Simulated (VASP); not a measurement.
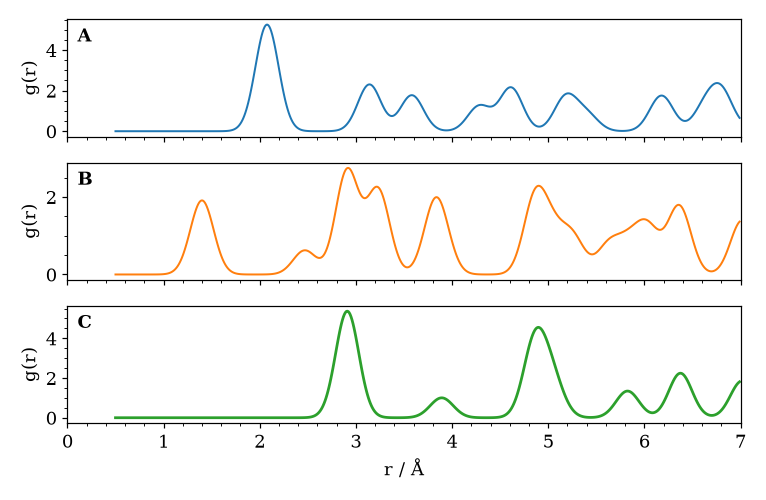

Calculated partial radial distribution functions of WN2, each distance broadened by a Gaussian of σ = 0.12 Å. It is based on a cell listed in the Materials Project, as set up for an electronic-structure calculation.

```cif
data_structure
_symmetry_space_group_name_H-M 'P-6m2'
_symmetry_Int_Tables_number 187
_cell_length_a 2.9164
_cell_length_b 2.9164
_cell_length_c 3.9011
_cell_angle_alpha 90.000
_cell_angle_beta 90.000
_cell_angle_gamma 120.000
_cell_volume 28.74
loop_
_atom_site_label
_atom_site_type_symbol
_atom_site_symmetry_multiplicity
_atom_site_Wyckoff_symbol
_atom_site_fract_x
_atom_site_fract_y
_atom_site_fract_z
_atom_site_occupancy
W1 W 1 f 0.66667 0.33333 0.50000 1
N1 N 2 g 0.00000 0.00000 0.18175 1
```

The panels are unlabelled. Name the pair for each.

panel A is W–N (first distance 2.09 Å); panel B is N–N (first distance 1.42 Å); panel C is W–W (first distance 2.92 Å).

Tabulate the first and second shells, merging distances less than 0.12 Å apart and averaging over sites.

| pair | first shell (Å) | neighbours in it | second shell (Å) | neighbours in the second |
| --- | --- | --- | --- | --- |
| W–N | 2.09 | 6 N per W | 3.15 | 6 |
| N–N | 1.42 | 1 N per N | 2.48 | 1 |
| W–W | 2.92 | 6 W per W | 3.90 | 2 |

Timing: the PBE single point behind this (3 atoms in its input) took 37 s of wall time on one MPI rank of Intel Xeon Platinum 8375C (Ice Lake). The command was `mpirun -np 1 vasp_std > vasp.out`. The host was shared with other jobs.
